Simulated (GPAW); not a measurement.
# MgPd (Pm-3m) in GPAW: convergence with bands over the usual count

Aim: find how far bands over the usual count must go before the results for MgPd settle, at PBEsol. This setting moves, with any that are tied to it; all else stays.

Everything below comes from runs of GPAW 26.7.0. Logs are shortened: lines on timing, memory, paths and dates and some standing lists are left out, and cuts for length are marked. The log counts tension as positive stress, the text compression.

### Step 1. The structure

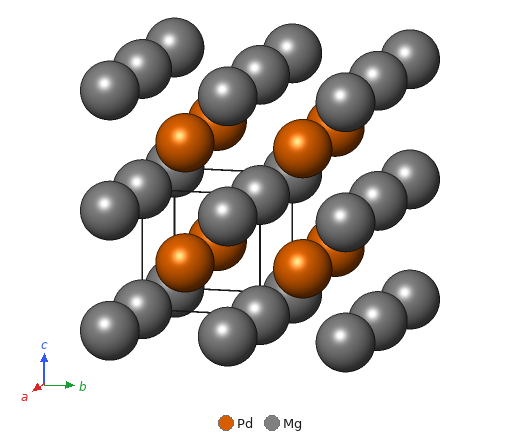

The structure, seen slightly off an axis (palladium orange, magnesium grey).

### Step 2. With bands over the usual count 0.72

run.py

```python
from ase import Atoms
from ase.dft.bandgap import bandgap
from ase.io import write
from ase.units import GPa
from gpaw import GPAW, PW, setup_paths

setup_paths.insert(0, '.')

atoms = Atoms(['Pd', 'Mg'],
              cell=[[3.16, 0.0, 0.0],
                    [0.0, 3.16, 0.0],
                    [0.0, 0.0, 3.16]],
              scaled_positions=[[0.5, 0.5, 0.5],
                                [0.0, 0.0, 0.0]],
              pbc=True)

calc = GPAW(mode=PW(800),
            xc='PBEsol',
            kpts={'size': (8, 8, 8), 'gamma': True},
            occupations={'name': 'fermi-dirac', 'width': 0.05},
            nbands=18,
            convergence={'density': 1e-05, 'energy': 1e-05},
            maxiter=100,
            txt='gpaw.txt')
atoms.calc = calc
energy = atoms.get_potential_energy()
forces = atoms.get_forces()
stress = atoms.get_stress()
calc.write('gs.gpw')
write('result.traj', atoms)
print(f'Energy: {energy:.6f} eV')
print('Forces (eV/A):')
print(forces.round(4))
print('Stress (GPa):', (stress / GPa).round(3))
print('Fermi level:', round(calc.get_fermi_level(), 4), 'eV')
print(f'Gap: {bandgap(calc)[0]:.4f} eV, direct: {bandgap(calc, direct=True)[0]:.4f} eV')
```

Potentials or basis: PAW data sets generated in the run's folder for this functional, pw.

Started as:

```
gpaw-setup -f PBEsol Mg Pd
OMP_NUM_THREADS=1 python run.py
```

gpaw.txt:

```text
__  _  _
 | _ |_)|_||  |
 |__||  | ||/\| - 26.7.0

Input parameters:
  mode=PW(ecut=800.0),
  convergence={'density': 1e-05, 'energy': 1e-05},
  kpts=MonkhorstPack(size=(8, 8, 8), gamma=True),
  maxiter=100,
  nbands=18,
  occupations=Occupations(name='fermi-dirac', width=0.05),
  xc=XC(name='PBEsol')

Diagonalizing LCAO Hamiltonian
Converting LCAO to pw mode
   .-------.
  /|       |
 * |       |
 | |  Pd   |
 | .-------.
 |/       /
 Mg------*

Atoms  # Å, Bohr magnetons
|   | symbol |        x |        y |        z |    initial magnetic moments |
|---|--------|----------|----------|----------|-----------------------------|
| 0 |     Pd | 1.580000 | 1.580000 | 1.580000 | ( 0.0000,  0.0000,  0.0000) |
| 1 |     Mg | 0.000000 | 0.000000 | 0.000000 | ( 0.0000,  0.0000,  0.0000) |

Unit cell  # Å
| periodic |        x |        y |        z |  lengths |    angles |
|----------|----------|----------|----------|----------|-----------|
|      yes | 3.160000 | 0.000000 | 0.000000 | 3.160000 | 90.000000 |
|      yes | 0.000000 | 3.160000 | 0.000000 | 3.160000 | 90.000000 |
|      yes | 0.000000 | 0.000000 | 3.160000 | 3.160000 | 90.000000 |

Number of symmetries: 48
Symmetry operations  # r_c * U_cc + t_c -> r_c
|    | kind |            matrix            |
|----|------|------------------------------|
|  0 |  E   |  1, 0, 0,  0, 1, 0,  0, 0, 1 |
|  1 |  σ   |  1, 0, 0,  0, 1, 0,  0, 0,-1 |
|  2 |  σ   |  1, 0, 0,  0, 0, 1,  0, 1, 0 |
|  3 |  C4  |  1, 0, 0,  0, 0, 1,  0,-1, 0 |
|  4 |  C4  |  1, 0, 0,  0, 0,-1,  0, 1, 0 |
|  5 |  σ   |  1, 0, 0,  0, 0,-1,  0,-1, 0 |
|  6 |  σ   |  1, 0, 0,  0,-1, 0,  0, 0, 1 |
|  7 |  C2  |  1, 0, 0,  0,-1, 0,  0, 0,-1 |
|  8 |  σ   |  0, 1, 0,  1, 0, 0,  0, 0, 1 |
|  9 |  C2  |  0, 1, 0,  1, 0, 0,  0, 0,-1 |
| 10 |  C3  |  0, 1, 0,  0, 0, 1,  1, 0, 0 |
| 11 |  S6  |  0, 1, 0,  0, 0, 1, -1, 0, 0 |
| 12 |  S6  |  0, 1, 0,  0, 0,-1,  1, 0, 0 |
| 13 |  C3  |  0, 1, 0,  0, 0,-1, -1, 0, 0 |
| 14 |  C4  |  0, 1, 0, -1, 0, 0,  0, 0, 1 |
| 15 |  S4  |  0, 1, 0, -1, 0, 0,  0, 0,-1 |
| 16 |  C3  |  0, 0, 1,  1, 0, 0,  0, 1, 0 |
| 17 |  S6  |  0, 0, 1,  1, 0, 0,  0,-1, 0 |
| 18 |  σ   |  0, 0, 1,  0, 1, 0,  1, 0, 0 |
| 19 |  C4  |  0, 0, 1,  0, 1, 0, -1, 0, 0 |
| 20 |  C2  |  0, 0, 1,  0,-1, 0,  1, 0, 0 |
| 21 |  S4  |  0, 0, 1,  0,-1, 0, -1, 0, 0 |
| 22 |  S6  |  0, 0, 1, -1, 0, 0,  0, 1, 0 |
| 23 |  C3  |  0, 0, 1, -1, 0, 0,  0,-1, 0 |
| 24 |  S6  |  0, 0,-1,  1, 0, 0,  0, 1, 0 |
| 25 |  C3  |  0, 0,-1,  1, 0, 0,  0,-1, 0 |
| 26 |  C4  |  0, 0,-1,  0, 1, 0,  1, 0, 0 |
| 27 |  σ   |  0, 0,-1,  0, 1, 0, -1, 0, 0 |
| 28 |  S4  |  0, 0,-1,  0,-1, 0,  1, 0, 0 |
| 29 |  C2  |  0, 0,-1,  0,-1, 0, -1, 0, 0 |
| 30 |  C3  |  0, 0,-1, -1, 0, 0,  0, 1, 0 |
| 31 |  S6  |  0, 0,-1, -1, 0, 0,  0,-1, 0 |
| 32 |  C4  |  0,-1, 0,  1, 0, 0,  0, 0, 1 |
| 33 |  S4  |  0,-1, 0,  1, 0, 0,  0, 0,-1 |
| 34 |  S6  |  0,-1, 0,  0, 0, 1,  1, 0, 0 |
| 35 |  C3  |  0,-1, 0,  0, 0, 1, -1, 0, 0 |
| 36 |  C3  |  0,-1, 0,  0, 0,-1,  1, 0, 0 |
| 37 |  S6  |  0,-1, 0,  0, 0,-1, -1, 0, 0 |
| 38 |  σ   |  0,-1, 0, -1, 0, 0,  0, 0, 1 |
| 39 |  C2  |  0,-1, 0, -1, 0, 0,  0, 0,-1 |
| 40 |  σ   | -1, 0, 0,  0, 1, 0,  0, 0, 1 |
| 41 |  C2  | -1, 0, 0,  0, 1, 0,  0, 0,-1 |
| 42 |  C2  | -1, 0, 0,  0, 0, 1,  0, 1, 0 |
| 43 |  S4  | -1, 0, 0,  0, 0, 1,  0,-1, 0 |
| 44 |  S4  | -1, 0, 0,  0, 0,-1,  0, 1, 0 |
| 45 |  C2  | -1, 0, 0,  0, 0,-1,  0,-1, 0 |
| 46 |  C2  | -1, 0, 0,  0,-1, 0,  0, 0, 1 |
| 47 |  i   | -1, 0, 0,  0,-1, 0,  0, 0,-1 |

BZ-sampling:
  Number of BZ points: 512
  Number of IBZ points: 35

  Monkhorst-Pack size: [8, 8, 8]
  Monkhorst-Pack shift: [0.0625, 0.0625, 0.0625]

K-points  # in reciprocal-cell coordinates
|     |                                coordinates |     weight |
|-----|--------------------------------------------|------------|
|   0 | (  0.00000000,   0.00000000,   0.00000000) | 0.00195312 |
|   1 | (  0.12500000,   0.00000000,   0.00000000) | 0.01171875 |
|   2 | (  0.12500000,   0.12500000,   0.00000000) | 0.02343750 |
|   3 | (  0.12500000,   0.12500000,   0.12500000) | 0.01562500 |
|   4 | (  0.25000000,   0.00000000,   0.00000000) | 0.01171875 |
|   5 | (  0.25000000,   0.12500000,   0.00000000) | 0.04687500 |
|   6 | (  0.25000000,   0.12500000,   0.12500000) | 0.04687500 |
|   7 | (  0.25000000,   0.25000000,   0.00000000) | 0.02343750 |
|   8 | (  0.25000000,   0.25000000,   0.12500000) | 0.04687500 |
|   9 | (  0.25000000,   0.25000000,   0.25000000) | 0.01562500 |
| ... |                                            |            |
|  34 | (  0.50000000,   0.50000000,   0.50000000) | 0.00195312 |

Plane wave coefficients: 1647
Cutoff: 800.0 eV

Spin-components: 1 (collinear spins)
Bands:           18
Projectors:      11
Spin-degeneracy: 2
Datatype:        complex128

Parallelization:
  kpt:    1
  domain: 1
  band:   1

Density:
  Valence electrons: 26.0
  Components: 1
  Grid points: [21 21 21]
  Charge: 0.0  # |e|

Potential:
  Grid points: [21 21 21]

species:
  Pd:
    name:    Palladium
    Z:       46.0
    valence: 16
    core:    30
    charge:  0.0  # [|e|]
    compensation charges:
      type: gauss
      rc: 0.38  # [Å]
      lmax: 2
    cutoffs:
      filter: 2.38  # [Å]
      core: 2.28  # [Å]
    projectors
    | kind |    occ | energy [eV] | rcut [Å] |
    |------|--------|-------------|----------|
    |   5s |  0.000 |      -3.290 |    1.228 |
    |   4p |  6.000 |     -51.151 |    1.360 |
    |   5p |  0.000 |      -0.235 |    1.360 |
    |   4d | 10.000 |      -4.049 |    1.228 |
    |    s |        |      23.922 |    1.228 |
    |    d |        |      23.162 |    1.228 |

    Using partial waves for Pd as LCAO basis

  Mg:
    name:    Magnesium
    Z:       12.0
    valence: 10
    core:    2
    charge:  0.0  # [|e|]
    compensation charges:
      type: gauss
      rc: 0.33  # [Å]
      lmax: 2
    cutoffs:
      filter: 1.86  # [Å]
      core: 0.54  # [Å]
    projectors
    | kind |    occ | energy [eV] | rcut [Å] |
    |------|--------|-------------|----------|
    |   2s |  2.000 |     -79.588 |    1.090 |
    |   3s |  2.000 |      -4.679 |    1.090 |
    |   2p |  6.000 |     -46.550 |    1.085 |
    |   3p |  0.000 |      -1.306 |    1.085 |
    |    d |        |       0.000 |    1.037 |

    Using partial waves for Mg as LCAO basis

Reference energy: -142598.285517  # eV

eigensolver:
  PPCG
  Converge bands: occupied
  niter=2

density mixing:
  MSR1-Mixer
  Pratt-step length: 0.05
  Maximum mixing coefficient: 0.75
  Old densities: 10
  SVD Regularization: 0.005
  Good broyden scale: 1.0
  Trust region scale: 1.0
  Backstep threshold: 4.0
  History deletion threshold: 6.0
  Fourier metric: weight=20.0, sigma=0.015

occupation numbers:
  Fermi-Dirac:
    width: 0.0500  # eV

poisson solver:
  ecut: 6400.0  # eV

xc functional:
  name: PBEsol with 2 nearest neighbor stencil

convergence criteria:
[... 6 lines left out ...]
|iter     | |      energy | eigst |  dens |
|---------|-|-------------|-------|-------|
|iter:   1| |  -10.189298 | +0.61 |       |
|iter:   2| |   -9.251246 | -1.30 | -0.94 |
|iter:   3| |   -7.849018 | -0.63 | -1.04 |
|iter:   4| |   -7.832511 | -2.68 | -1.86 |
|iter:   5| |   -7.820529 | -2.83 | -1.98 |
|iter:   6| |   -7.820477 | -4.80 | -3.30 |
|iter:   7| |   -7.820481c| -5.61 | -3.66 |
|iter:   8| |   -7.820479c| -6.91 | -4.14 |
|iter:   9| |   -7.820478c| -7.76c| -4.83 |
|iter:  10| |   -7.820478c| -8.04c| -5.45c|

Converged in 10 steps
Energy contributions relative to reference atoms: (reference = -142598.285517)

Energy contributions:
  Kinetic:          -5.031623
  Coulomb:           1.977340
  Zero:             -0.196644
  External:          0.000000
  Xc:               -4.564584
  Entropy:          -0.009934
  Spinorbit:         0.000000
  ----------------------------
  Free energy:      -7.825446
  Extrapolated:     -7.820478

dipole moment: (-4.547138, -4.547138, -4.547138)  # |e|*Ang

Fermi level: 7.129
Eigenvalues  # (at kpt = [0.000, 0.000, 0.000])
| band index |      eig [eV] | occ [0-2] |
|------------|---------------|-----------|
|          0 |       -67.574 |     2.000 |
|        ... |               |           |
|          5 |       -34.541 |     2.000 |
|          6 |       -34.541 |     2.000 |
|          7 |        -0.439 |     2.000 |
|          8 |         3.167 |     2.000 |
|          9 |         3.167 |     2.000 |
|         10 |         5.174 |     2.000 |
|         11 |         5.174 |     2.000 |
|         12 |         5.174 |     2.000 |
|         13 |        14.240 |     0.000 |
|         14 |        14.240 |     0.000 |
|         15 |        14.240 |     0.000 |
|         16 |        17.007 |     0.000 |
|         17 |        17.007 |     0.000 |

No gap
No difference between direct/indirect transitions

Forces  # eV/Ang
|       x |       y |       z |
|---------|---------|---------|
| 0.00000 | 0.00000 | 0.00000 |  # Pd   0
| 0.00000 | 0.00000 | 0.00000 |  # Mg   1

Stress tensor  # eV/Ang^3
|        x |        y |        z |
|----------|----------|----------|
| 0.007198 | 0.000000 | 0.000000 |
| 0.000000 | 0.007198 | 0.000000 |
| 0.000000 | 0.000000 | 0.007198 |

# Writing to gs.gpw (mode='')
```

stdout:

```text
Energy: -7.820478 eV
Forces (eV/A):
[[0. 0. 0.]
 [0. 0. 0.]]
Stress (GPa): [1.153 1.153 1.153 0.    0.    0.   ]
Fermi level: 7.1289 eV
Gap: 0.0000 eV, direct: 0.0000 eV
```

Wall time 21 s (1 thread of Intel Xeon Platinum 8488C (Sapphire Rapids), shared host); peak memory 0.17 GiB.

Results:

| Quantity | Value |
| --- | --- |
| Free energy | -7.8254 eV |
| Pressure | -1.2 GPa |
| Band gap on the k mesh | none (metal or under the smearing width) |

### Step 3. With bands over the usual count 0.8

run.py, as its differences from that of step 2:

```diff
@@ -20,3 +20,3 @@
             occupations={'name': 'fermi-dirac', 'width': 0.05},
-            nbands=18,
+            nbands=19,
             convergence={'density': 1e-05, 'energy': 1e-05},
```

Potentials or basis: PAW data sets generated in the run's folder for this functional, pw.

Started as:

```
gpaw-setup -f PBEsol Mg Pd
OMP_NUM_THREADS=1 python run.py
```

It took 24 s on 1 thread of Intel Xeon Platinum 8488C (Sapphire Rapids), shared host; peak memory 0.17 GiB.

The run converged. Its results:

```yaml
Free_energy: -7.8254 eV
Pressure: -1.2 GPa
Band_gap_on_the_k_mesh: none (metal or under the smearing width)
```

### Step 4. With bands over the usual count 0.9

run.py, as its differences from that of step 3:

```diff
@@ -20,3 +20,3 @@
             occupations={'name': 'fermi-dirac', 'width': 0.05},
-            nbands=19,
+            nbands=22,
             convergence={'density': 1e-05, 'energy': 1e-05},
```

Started as:

```
gpaw-setup -f PBEsol Mg Pd
OMP_NUM_THREADS=1 python run.py
```

It took 28 s on 1 thread of Intel Xeon Platinum 8488C (Sapphire Rapids), shared host; peak memory 0.17 GiB.

It converged, with:

```yaml
Free_energy: -7.8254 eV
Pressure: -1.2 GPa
Band_gap_on_the_k_mesh: none (metal or under the smearing width)
```

### Step 5. With bands over the usual count 1

run.py, as its differences from that of step 4:

```diff
@@ -20,3 +20,3 @@
             occupations={'name': 'fermi-dirac', 'width': 0.05},
-            nbands=22,
+            nbands=24,
             convergence={'density': 1e-05, 'energy': 1e-05},
```

Started as:

```
gpaw-setup -f PBEsol Mg Pd
OMP_NUM_THREADS=1 python run.py
```

Run time: 26 s. Hardware: 1 thread of Intel Xeon Platinum 8488C (Sapphire Rapids), shared host; peak memory 0.17 GiB.

The run converged. Its results:

```yaml
Free_energy: -7.8254 eV
Pressure: -1.2 GPa
Band_gap_on_the_k_mesh: none (metal or under the smearing width)
```

### Step 6. With bands over the usual count 1.3

run.py, as its differences from that of step 5:

```diff
@@ -20,3 +20,3 @@
             occupations={'name': 'fermi-dirac', 'width': 0.05},
-            nbands=24,
+            nbands=31,
             convergence={'density': 1e-05, 'energy': 1e-05},
```

Potentials or basis: PAW data sets generated in the run's folder for this functional, pw.

Started as:

```
gpaw-setup -f PBEsol Mg Pd
OMP_NUM_THREADS=1 python run.py
```

It took 32 s on 1 thread of Intel Xeon Platinum 8488C (Sapphire Rapids), shared host; peak memory 0.18 GiB.

It converged, with:

```yaml
Free_energy: -7.8254 eV
Pressure: -1.2 GPa
Band_gap_on_the_k_mesh: none (metal or under the smearing width)
```

### Step 7. With bands over the usual count 1.7

run.py, as its differences from that of step 6:

```diff
@@ -20,3 +20,3 @@
             occupations={'name': 'fermi-dirac', 'width': 0.05},
-            nbands=31,
+            nbands=41,
             convergence={'density': 1e-05, 'energy': 1e-05},
```

Started as:

```
gpaw-setup -f PBEsol Mg Pd
OMP_NUM_THREADS=1 python run.py
```

Run time: 41 s. Hardware: 1 thread of Intel Xeon Platinum 8488C (Sapphire Rapids), shared host; peak memory 0.19 GiB.

The run converged. Its results:

| Property | Result |
| --- | --- |
| Free energy | -7.8254 eV |
| Pressure | -1.2 GPa |
| Band gap on the k mesh | none (metal or under the smearing width) |

### Step 8. With bands over the usual count 2.5

run.py, as its differences from that of step 7:

```diff
@@ -20,3 +20,3 @@
             occupations={'name': 'fermi-dirac', 'width': 0.05},
-            nbands=41,
+            nbands=60,
             convergence={'density': 1e-05, 'energy': 1e-05},
```

Started as:

```
gpaw-setup -f PBEsol Mg Pd
OMP_NUM_THREADS=1 python run.py
```

Run time: 46 s. Hardware: 1 thread of Intel Xeon Platinum 8488C (Sapphire Rapids), shared host; peak memory 0.2 GiB.

It converged, with:

```
Free energy            : -7.8254 eV
Pressure               : -1.2 GPa
Band gap on the k mesh : none (metal or under the smearing width)
```

### Step 9. Summary

| bands over the usual count | energy less the tightest run, at zero smearing (meV/atom) | SCF cycles | CPU time (s) | peak memory (GiB) |
| --- | --- | --- | --- | --- |
| 0.72 | 0.00 | 10 | 21 | 0.17 |
| 0.8 | 0.00 | 10 | 24 | 0.17 |
| 0.9 | 0.00 | 10 | 28 | 0.17 |
| 1 | 0.00 | 10 | 26 | 0.17 |
| 1.3 | 0.00 | 10 | 32 | 0.18 |
| 1.7 | 0.00 | 10 | 41 | 0.19 |
| 2.5 | 0.00 | 10 | 46 | 0.2 |

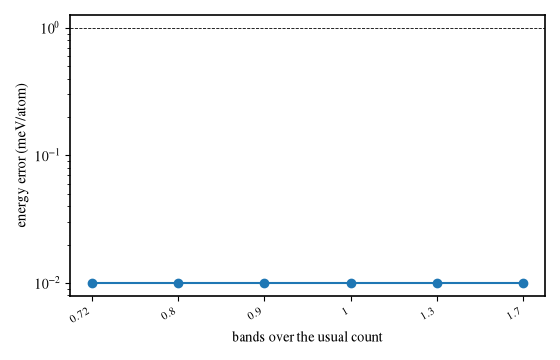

Size of the energy error against the tightest run, which is left out; errors under 0.01 meV/atom are drawn at 0.01, and the dashed line marks 1 meV/atom.

Against the tightest run, the energy stays within 1 meV/atom from 0.72 on. The tightest run that finished is the yardstick and may itself not be fully converged.
